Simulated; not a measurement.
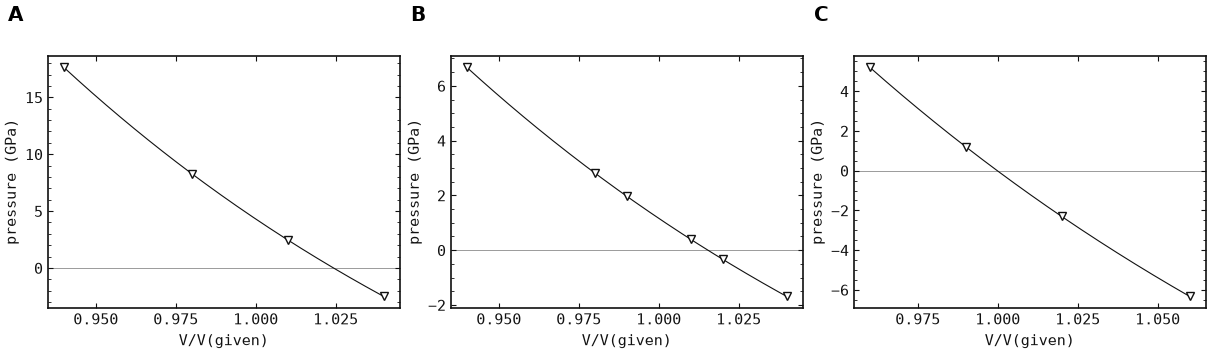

Each panel shows the pressure against V/V(given) for one of these solids: Be, P4_2/mnm (No. 136), 8.0 Å³/atom; MgS, Fm-3m (No. 225), 17.6 Å³/atom; SrTiO₃, Pm-3m (No. 221), 11.9 Å³/atom.

Computed with an electronic-structure code: periodic Kohn-Sham DFT of a crystal at fixed atoms, scaled to the stated factor times the given cell; pressure positive in compression, energy less spherical unpolarised free atoms. Level: PBE.

### Match the panels to the solids.

A is SrTiO₃ (pressure from −2.5 GPa to 17.6 GPa); B is MgS (pressure from −1.689 GPa to 6.675 GPa); C is Be (pressure from −6.3 GPa to 5.2 GPa).

For Be, limits of the calculation: no gap: field gradients move with the k mesh; the atomic fractions, and in a volume scan the shape, are frozen while scaling, which makes layered, chain and framework solids too stiff.

Time and hardware: 14 timed runs behind this (inputs of 2 to 5 atoms) took 1.5 to 17 s of wall time each (median 2.4 s), on 1 to 2 threads of various Arm Neoverse and Intel Xeon processors. The hosts were shared with other jobs. The program was a development build.
